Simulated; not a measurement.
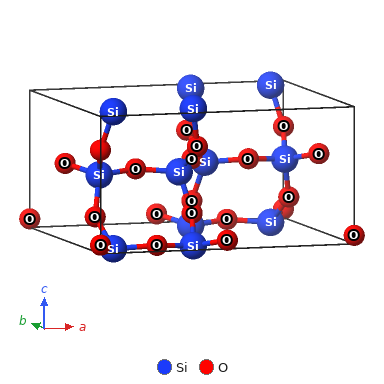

System: SiO₂, space group Ima2 (No. 46). The picture shows the conventional cell.

Input of the run:
```
crystal:
  lattice:
    - [-4.9406015829, 4.283826903, 2.5613435002]
    - [4.9406015829, -4.283826903, 2.5613435002]
    - [4.9406015829, 4.283826903, -2.5613435002]
  atoms:
    - { symbol: Si, position: [0.8496191692, 0.4072096179, 0.2575188837] }
    - { symbol: Si, position: [0.1496907342, 0.5921002855, 0.7424811163] }
    - { symbol: Si, position: [0.8496191692, 0.0921002855, 0.9424095513] }
    - { symbol: Si, position: [0.1496907342, 0.9072096179, 0.0575904487] }
    - { symbol: O, position: [0.5037313821, 0.231690032, 0.154038694] }
    - { symbol: O, position: [0.077651338, 0.3496926881, 0.845961306] }
    - { symbol: O, position: [0.5037313821, 0.8496926881, 0.7720413501] }
    - { symbol: O, position: [0.077651338, 0.731690032, 0.2279586499] }
    - { symbol: O, position: [0.8774325399, 0.2261072557, 0.1513252842] }
    - { symbol: O, position: [0.0747819716, 0.7261072557, 0.8486747158] }
    - { symbol: O, position: [0.9377801207, 0.4377801207, 0.5] }
    - { symbol: O, position: [0.9377801207, 0.9377801207, 0.0] }
basis:
  ecutwfc: 420
kpoints:
  mp_grid: { grid: [6, 6, 6] }
hamiltonian:
  xc: pbesol
scf:
  occupations: { method: fixed }
output:
  eigenvalues: true
phonons:
  method: dfpt
  dielectric: true
  rigid_motions: translations
```

Launched with:
```bash
dft run input.yaml --threads 4 --pin off --max-ram 12288MiB --backend cpu --events-out ev --progress --plain --runs-dir out
```

Computed with an electronic-structure code: harmonic phonon frequencies at the zone centre with atoms at rest in the given cell, without the long-range term of polar modes, the three translations left out, imaginary frequencies are negative; plane waves with PAW datasets, Γ-centred k mesh. Level: PBEsol, no spin polarisation.

wave cutoff 420 eV; k mesh 6×6×6; occupations fixed; pressure 0 GPa; phonon method linear response.

What does the calculation give for the zone-centre optical phonon frequencies (the three acoustic modes are left out)?

No frequency is imaginary, so the structure is stable to these displacements (zone-boundary modes weren't tested here). The highest mode lies at 1202.5 cm⁻¹ (without the field of polar modes).

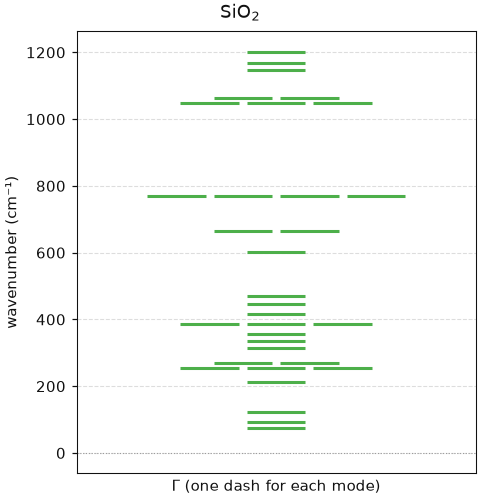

Time and hardware: the PBEsol phonon run behind this took 12 min (wall time) on 4 threads of Arm Neoverse V1, with a peak memory of 4.2 GiB. The host was shared with other jobs. The program was a development build.
